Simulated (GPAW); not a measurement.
System: CaCd, space group Pm-3m (No. 221).

Input of the run:
```
from ase.eos import EquationOfState
from ase.io import Trajectory, read
from ase.units import GPa
from gpaw import GPAW, PW

atoms = read('POSCAR')

traj = Trajectory('eos.traj', 'w')
volumes, energies = [], []
for x in [0.94, 0.96, 0.98, 1.0, 1.02, 1.04, 1.06]:
    a = atoms.copy()
    a.set_cell(atoms.cell * x**(1 / 3), scale_atoms=True)
    calc = GPAW(mode=PW(600),
                xc='PBE',
                kpts={'size': (7, 7, 7), 'gamma': True},
                occupations={'name': 'fermi-dirac', 'width': 0.05},
                nbands=20,
                convergence={'density': 1e-05, 'energy': 1e-05},
                maxiter=150,
                txt=f'eos-{x:.2f}.txt')
    a.calc = calc
    energies.append(a.get_potential_energy(force_consistent=True))
    volumes.append(a.get_volume())
    p = -a.get_stress()[:3].mean() / GPa
    calc.write(f'eos-{x:.2f}.gpw')
    traj.write(a)
    print(f'{x:.2f} {volumes[-1]:10.4f} A^3 {energies[-1]:14.6f} eV {p:9.3f} GPa', flush=True)

v0, e0, B = EquationOfState(volumes, energies, eos='birchmurnaghan').fit()
print(f'V0 = {v0:.4f} A^3, E0 = {e0:.6f} eV, B0 = {B / GPa:.2f} GPa')
```

Command:
```bash
OMP_NUM_THREADS=1 python run.py
```

How it was computed, with GPAW 26.7.0: PAW DFT in plane waves, on a grid or in atomic orbitals, no spin polarisation; energies at scaled volumes of the given cell, shape and fractions fixed, counted from the fit's minimum, third-order Birch-Murnaghan fit. Level: PBE.

| setting | value |
| --- | --- |
| k mesh | 7×7×7 |
| occupations | Fermi–Dirac |
| smearing width | 0.05 eV |
| potentials | GPAW PAW data sets (gpaw data 1.2.1) |
| wave cutoff | 600 eV |
| program settings | basis pw |

Describe the result: the energy and pressure against volume. The volume takes the values 25.98, 26.53, 27.08, 27.64, 28.19, 28.74, 29.30 Å³/atom.

A third-order Birch–Murnaghan fit gives V0 = 28.49 Å³/atom, B0 = 32.2 GPa and B′ = 4.4. The energy is 26.18 meV/atom at volume 25.98 Å³/atom and 2.20 meV/atom at 29.30 Å³/atom; the lowest computed point is at volume 28.74 Å³/atom (0.23 meV/atom). The pressure falls from 3.60 GPa at volume 25.98 Å³/atom to −0.88 GPa at 29.30 Å³/atom, and changes sign near 28.46 Å³/atom.

```tsv
volume (Å³/atom)	energy (meV/atom)	pressure (GPa)
25.98	26.18	3.60
26.53	15.32	2.64
27.08	7.59	1.78
27.64	2.69	1.01
28.19	0.31	0.31
28.74	0.23	-0.32
29.30	2.20	-0.88
```

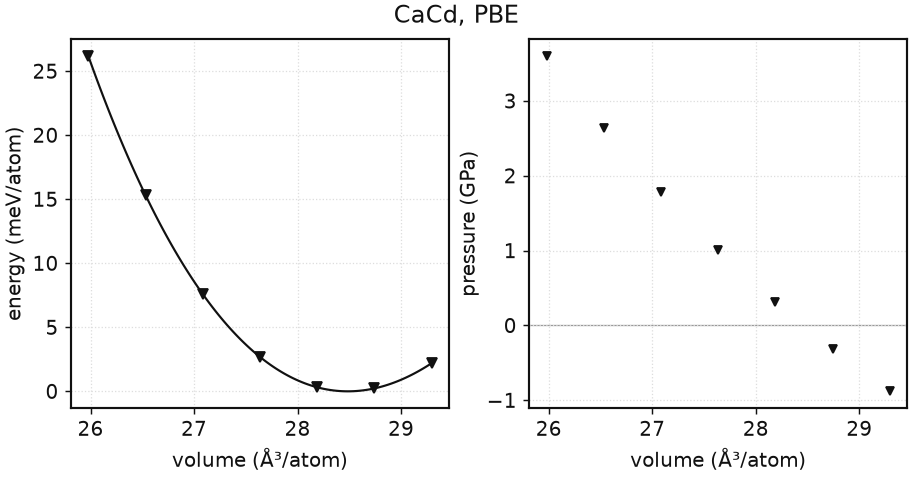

Time and hardware: the PBE equation of state behind this (2 atoms in its input) took 76 s of wall time on one thread of Arm Neoverse V2. The host was shared, so the time is rough.
